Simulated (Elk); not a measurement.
System: rocksalt CaS, space group Fm-3m (No. 225), 2 atoms in the primitive cell.

Space group Fm-3m (No. 225). a = 5.686 Å, b = 5.686 Å, c = 5.686 Å, α = 90.00°, β = 90.00°, γ = 90.00°
```json
{"atom": "Ca", "site": "4a", "symmetry": "m-3m", "x": "0.0000", "y": "0.0000", "z": "0.0000"}
{"atom": "S", "site": "4b", "symmetry": "m-3m", "x": "0.5000", "y": "0.0000", "z": "0.0000"}
```

Elk 11.2.3 (patched build); TB-mBJ, all-electron APW+lo, no spin polarisation, no spin-orbit coupling, 8×8×8 k mesh, Fermi-Dirac smearing of 0.05 eV.

What does the calculation give for the electronic structure? The path is Γ–X–W–K–Γ–L–U–W–L–K.

A wide-gap semiconductor or insulator. The gap along this path is 3.32 eV and indirect, from the valence-band top at Γ to the conduction-band bottom at X; the smallest direct gap is 4.05 eV, at X. Three bands meet at the valence-band top at Γ: it is triply degenerate (spin aside). The top valence band spans 1.4 eV and the lowest conduction band 3.1 eV. The direct gaps are 5.47 eV at K, 7.48 eV at L and 4.89 eV at Γ.

This is a model potential without an energy functional, so only levels have meaning.

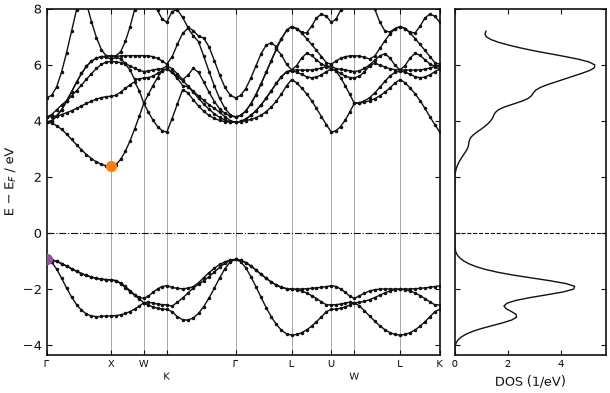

Band structure and density of states. Energies are counted from the Fermi level. The path runs straight from each named point to the next. The DOS curve is built from the levels of the k mesh with Gaussians 0.55 eV wide, which also blur the band edges; ripples of that width can come from the mesh.

Timing: the TB-mBJ band structure behind this (2 atoms in its input) took 28 s (wall time) on 4 threads of Arm Neoverse V1. Command: `OMP_NUM_THREADS=4 elk`. The host was shared with other jobs, which can slow a run.
